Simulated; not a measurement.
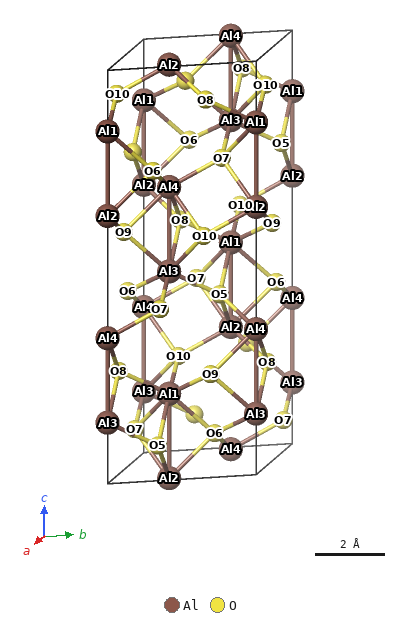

*The input geometry (ball-and-stick view of the cell 3 times as large as that of the calculation, set on its symmetry axes, seen slightly off an axis; atoms are numbered from 1 in the order of the input). An atom can appear more than once, as a periodic image.*

# Single-point calculation, with input and output: Al2O3

- system: Al2O3 (R-3c, 10 atoms in the cell)
- method: DFT, PBE, plane waves, PAW, PAW set soft_1, no spin polarisation

The structure derives from an entry of the Crystallography Open Database. Some settings of this run were made unusual or wrong on purpose. Figures and captions count atoms from 1; the log counts them from 0 in places.

**Input**
```yaml
crystal:
  lattice:
    - [2.2683784773, 1.3096489245, 4.126863093]
    - [-2.2683784773, 1.3096489245, 4.126863093]
    - [0.0, -2.619297849, 4.126863093]
  atoms:
    - { symbol: Al, position: [0.8521293568, 0.8521293568, 0.8521293568] }
    - { symbol: Al, position: [0.6478706432, 0.6478706432, 0.6478706432] }
    - { symbol: Al, position: [0.1478706432, 0.1478706432, 0.1478706432] }
    - { symbol: Al, position: [0.3521293568, 0.3521293568, 0.3521293568] }
    - { symbol: O, position: [0.056157404, 0.443842596, 0.75] }
    - { symbol: O, position: [0.75, 0.056157404, 0.443842596] }
    - { symbol: O, position: [0.443842596, 0.75, 0.056157404] }
    - { symbol: O, position: [0.943842596, 0.556157404, 0.25] }
    - { symbol: O, position: [0.25, 0.943842596, 0.556157404] }
    - { symbol: O, position: [0.556157404, 0.25, 0.943842596] }
basis:
  ecutwfc: 520.0
kpoints:
  mp_grid: { grid: [6, 6, 6] }
hamiltonian:
  xc: pbe
  pseudopotentials: { kind: paw, paw: { folder: soft_1 } }
scf:
  occupations: { method: fixed }
  max_iter: 80
output:
  forces: true
  eigenvalues: true
  stress: true
```

Machine: 2 threads of Arm Neoverse N1, 98 GiB of memory available, shared host.

Launch command:
```bash
dft run input.yaml --threads 2 --pin off --max-ram 4096MiB --backend cpu --events-out ev --progress --plain --runs-dir out
```

**Output**
```
Engine: dft, aarch64-unknown-linux-gnu
Pseudopotentials: kind: paw
Pseudopotential: Al, paw, valence charge 3, recommended cutoff 420 eV (normal), [file]
Pseudopotential: O, paw, valence charge 6, recommended cutoff 420 eV (normal), [file]
Functional definition: PBE
  parameter kappa = 0.804
  parameter beta = 0.06672455060314922
  exchange = pbe_x(kappa = kappa, mu = beta*pi^2/3)
  correlation = pbe_c(beta = beta)
Crystal: 10 atoms, lattice volume = 73.560 Å³
Basis set: ecut = 520 eV, 1947 PW (Γ), exchange–correlation on 80×80×80 points (8 copies of the dense FFT grid, shifted against one another)
Bands: 34, of which v1, the nominal top of the filled ones, is band 24 counted from 1 (23 counted from 0)
Symmetry: 12 space group operations
Space group: R-3c (ITA 167), of the structure as read, at distance tolerance 4.2e-5 Å
k-points: 32 of 216
Non-local potential: Al, projectors of the file, l = 0: 2, l = 1: 2, l = 2: 1
Non-local potential: O, projectors of the file, l = 0: 2, l = 1: 2, l = 2: 1
PAW form: soft (Blöchl's): semilocal exchange-correlation on the pseudo side does not see the compensation charge
PAW one-centre angular grid: Al, 110 points (default); XC on 64 Gauss nodes
PAW one-centre angular grid: O, 110 points (default); XC on 64 Gauss nodes
Initial density: superposition of atomic densities (chi_scale 0.1, normalization cell, long waves kept (reshape's long-wave potential 0.00 eV rms))
Initial wavefunctions: pseudopotential atomic-orbital guess
Functional: x = pbe(κ = 0.804, μ = 0.2195149727645171), c = pbe(β = 0.06672455060314922)
SCF iter   1: F=—  HF=-5572.205637 eV  |F-HF|=—  |Δ(HF+E_count)|=         —  Δρ=1.60e-1  dr2=1.58e1  ethr=3.10e-3  ⟨swp⟩=4.9  Hψ=4242  notcnv=0  defer=212
preconditioner: auto → none  [insulator: Δε(μ)=9.197 eV  Ē_g=20.426 eV  n_scr=14 (ndim 8)  ℏωp=30.0 eV  f_vac=0.000  ε∞_Penn≈3.2]
SCF iter   2: F=—  HF=-5567.834749 eV  |F-HF|=—  |Δ(HF+E_count)|=    4.37e0  Δρ=6.55e-2  dr2=1.14e0  ethr=3.10e-3  ⟨swp⟩=3.6  Hψ=2793  notcnv=0  defer=238
SCF iter   3: F=—  HF=-5567.513648 eV  |F-HF|=—  |Δ(HF+E_count)|=   3.21e-1  Δρ=2.19e-2  dr2=1.51e-1  ethr=2.37e-3  ⟨swp⟩=2.4  Hψ=1887  notcnv=0  defer=201
automatic band count: iteration 3 solves 33 bands in place of 34: the levels show a gap, and the empty bands left out lie too high to hold charge; the band table lists the bands solved (type scf.n_extra_bands for more)
SCF iter   4: F=—  HF=-5567.517428 eV  |F-HF|=—  |Δ(HF+E_count)|=   3.78e-3  Δρ=1.94e-3  dr2=1.84e-3  ethr=3.15e-4  ⟨swp⟩=2.5  Hψ=1284  notcnv=0  defer=190
automatic band count: iteration 4 solves 32 bands in place of 33: the levels show a gap, and the empty bands left out lie too high to hold charge; the band table lists the bands solved (type scf.n_extra_bands for more)
SCF iter   5: F=—  HF=-5567.517963 eV  |F-HF|=—  |Δ(HF+E_count)|=   5.34e-4  Δρ=3.19e-4  dr2=2.17e-5  ethr=3.83e-6  ⟨swp⟩=2.5  Hψ=1692  notcnv=0  defer=192
SCF iter   6: F=—  HF=-5567.518004 eV  |F-HF|=—  |Δ(HF+E_count)|=   4.12e-5  Δρ=4.61e-5  dr2=6.64e-7  ethr=4.52e-8  ⟨swp⟩=2.0  Hψ=1780  notcnv=0  defer=145
SCF iter   7: F=-5567.518004 eV  HF=-5567.518004 eV  |F-HF|=3.76e-9  |Δ(HF+E_count)|=   2.82e-7  Δρ=4.64e-6  dr2=4.85e-9  ethr=2.08e-10  ⟨swp⟩=13.8  Hψ=5993  notcnv=0
SCF 1 converged in 7 iterations: F = -5567.518004 eV  dr2 = 4.85e-9
  greatest PAW one-centre occupation: 0.864 electrons in one spin orbital (limit 2), on the O atom at site 7 (counted from 0), in its partial waves of l = 0
```

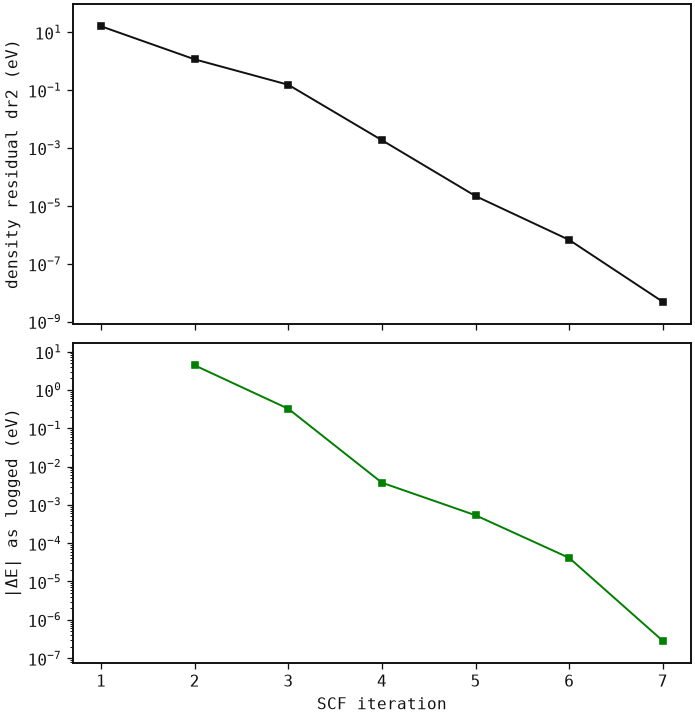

*Convergence of the self-consistent field: density residual dr2 and size of the energy change against the SCF iteration.*

The residual falls at every step.

```
SCF converged after 7 iterations
Free energy (F): -5567.518004 eV
Harris-Foulkes:  -5567.518004 eV  (|F-HF|=3.76e-9)
Internal energy: -5567.518004 eV  (E = F + TS)
E sigma→0 (E₀):  -5567.518004 eV
Fermi energy:    9.713269 eV
--- Per-component energies (eV) ---
  E_band       = 138.463218
  E_kinetic    = 1174.995556
  E_local      = -1824.266436  (includes V_loc(G=0)·N_el)
  E_nonlocal   = 360.216771
  E_hartree    = 703.834110
  E_xc         = -600.741447
  E_vxc        = -692.167236  (∫ρ·V_xc dr)
  E_paw        = -2865.808327  (= ΣΔE_a)
  E_vpaw       = -287.986132  (= ΣTr[D̂ρ^β])
  E_aug_tail   = 0.001371  (compensation charges beyond the density's cutoff)
  E_ewald      = -2515.749603
  E_smearing   = -0.000000  (= −TS)
  E_closure    = -0.000000  (closes the sum)
  Σ components = -5567.518004   (vs F -5567.518004, Δ=0.00e0)
--- Forces (eV/Å), atoms counted from 1 ---
  atom   1  Al     0.00000000    -0.00000000    -0.11701611
  atom   2  Al     0.00000000    -0.00000000     0.11701611
  atom   3  Al    -0.00000000    -0.00000000     0.11701611
  atom   4  Al    -0.00000000     0.00000000    -0.11701611
  atom   5  O      0.21678911     0.00000000    -0.00000000
  atom   6  O     -0.10839455     0.18774488     0.00000000
  atom   7  O     -0.10839455    -0.18774488    -0.00000000
  atom   8  O     -0.21678911    -0.00000000    -0.00000000
  atom   9  O      0.10839455    -0.18774488    -0.00000000
  atom  10  O      0.10839455     0.18774488     0.00000000
  max |Σ_I F_I| component: 5.55e-17 eV/Å
--- Stress (GPa, compression-positive) ---
       58.446222      -0.000000      -0.000000
       -0.000000      58.446222       0.000000
       -0.000000       0.000000      54.158072
  P = ⅓ Tr σ = 57.0168 GPa (570.168 kbar)
--- Band table (eV; the first three rows and the last of 32) ---
  k-point 0: bands = ["-10.6892", "-7.7717", "-7.3971", "-7.3971", "-7.0317", "-7.0317", "1.9898", "3.1587", "3.3618", "3.3618", "4.5209", "4.5209", "4.6125", "5.7639", "6.5298", "8.0664", "8.0664", "8.1290", "8.1290", "9.0321", "9.0321", "9.6499", "9.6499", "9.7133", "17.8282", "20.0169", "22.4283", "22.5972", "22.5972", "22.5983", "23.0804", "23.1735"]
  k-point 1: bands = ["-10.5167", "-7.8709", "-7.5148", "-7.4388", "-7.1151", "-7.0410", "2.1624", "2.8311", "3.1865", "3.8925", "4.0757", "4.5229", "5.6311", "6.3996", "6.7878", "7.5249", "7.8838", "8.0996", "8.2426", "8.6950", "8.8139", "9.2765", "9.5879", "9.6326", "18.4229", "20.5626", "21.7254", "22.0794", "22.3528", "22.3922", "23.3740", "23.4945"]
  k-point 2: bands = ["-10.0226", "-8.4687", "-7.4837", "-7.4605", "-7.2920", "-7.1213", "2.3240", "2.7654", "3.1749", "3.8336", "4.6767", "5.3181", "6.2650", "6.8264", "7.0386", "7.3287", "7.6088", "7.6113", "8.0341", "8.1472", "8.6554", "9.0043", "9.3859", "9.4491", "19.6495", "21.0359", "21.0560", "21.7187", "21.9505", "22.5574", "22.8530", "23.1528"]
  k-point 31: bands = ["-9.4773", "-9.4773", "-7.2444", "-7.2444", "-7.2444", "-7.2444", "3.4416", "3.4416", "4.5530", "4.5530", "4.5530", "4.5530", "5.2976", "5.2976", "7.0883", "7.0883", "7.3057", "7.3057", "7.3057", "7.3057", "9.2223", "9.2223", "9.2223", "9.2223", "19.9199", "19.9199", "22.1280", "22.1280", "23.6708", "23.6708", "23.6708", "23.6708"]
```

**What the run reported**

- outcome: converged
- space group (tolerance 0.01 Å): R-3c (167)
- electrons treated: 48
- free energy: −5567.5180 eV
- Fermi energy: 9.713 eV
- gap on the k-point mesh: 8.11 eV
- pressure: 57.02 GPa
- largest force (length of the vector): 0.217 eV/Å
- wall time: 6.6 s (CPU time 13 s)
- peak memory: 0.38 GiB

The input was spoiled on purpose: fixed occupations whatever the gap (`scf.occupations`). Fixed occupations are valid only where a gap stays open. The program still converged; that alone doesn't make its numbers results for the intended system.
